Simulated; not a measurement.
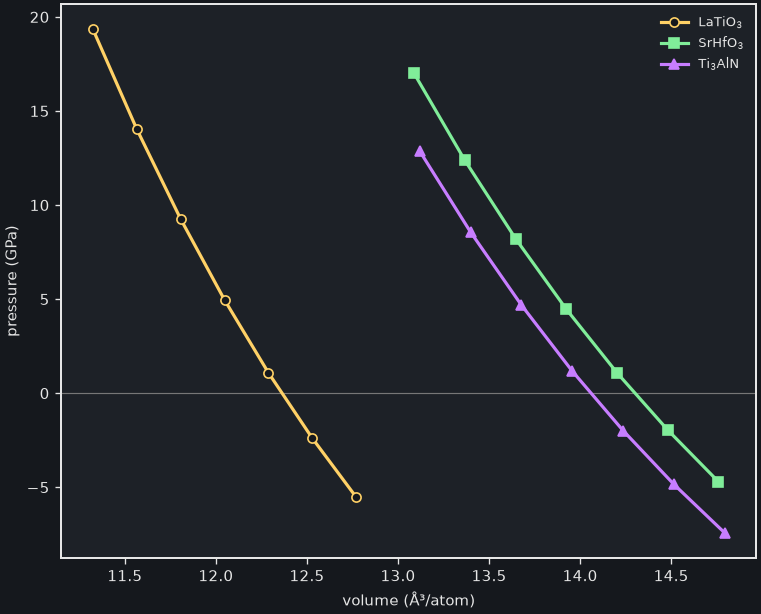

Computed with an electronic-structure code: plane-wave DFT, no spin polarisation; energies at scaled volumes of the given cell, shape and fractions fixed, counted from the fit's minimum, third-order Birch-Murnaghan fit. Level: PBE.

k mesh 7×7×7; occupations Fermi–Dirac; smearing width 0.05 eV; potentials built-in PAW; wave cutoff 420 eV; density cutoff 1680 eV.

Caption: Pressure against volume, with one curve for each compound, for LaTiO₃, SrHfO₃ and Ti₃AlN (all in space group Pm-3m (No. 221)).

The fitted equilibrium volumes, smallest first, are LaTiO₃ 12.361, Ti₃AlN 14.057, SrHfO₃ 14.299 Å³/atom. The fitted bulk moduli, smallest first, are SrHfO₃ 159.0, Ti₃AlN 161.6, LaTiO₃ 182.4 GPa. For LaTiO₃, the pressure falls from 19.35 GPa at volume 11.32 Å³/atom to −5.52 GPa at 12.77 Å³/atom, and changes sign near 12.36 Å³/atom. For SrHfO₃, the pressure falls from 17.00 GPa at volume 13.09 Å³/atom to −4.70 GPa at 14.76 Å³/atom, and changes sign near 14.30 Å³/atom. For Ti₃AlN, the pressure falls from 12.87 GPa at volume 13.12 Å³/atom to −7.42 GPa at 14.79 Å³/atom, and changes sign near 14.06 Å³/atom.

Time and hardware: 3 timed runs behind this (PBE equation of state; inputs of 5 atoms) needed 6.1 to 12 s of wall time each, on 2 threads of various Arm Neoverse and Intel Xeon processors. The hosts were shared, so the times are rough. The program was a development build.
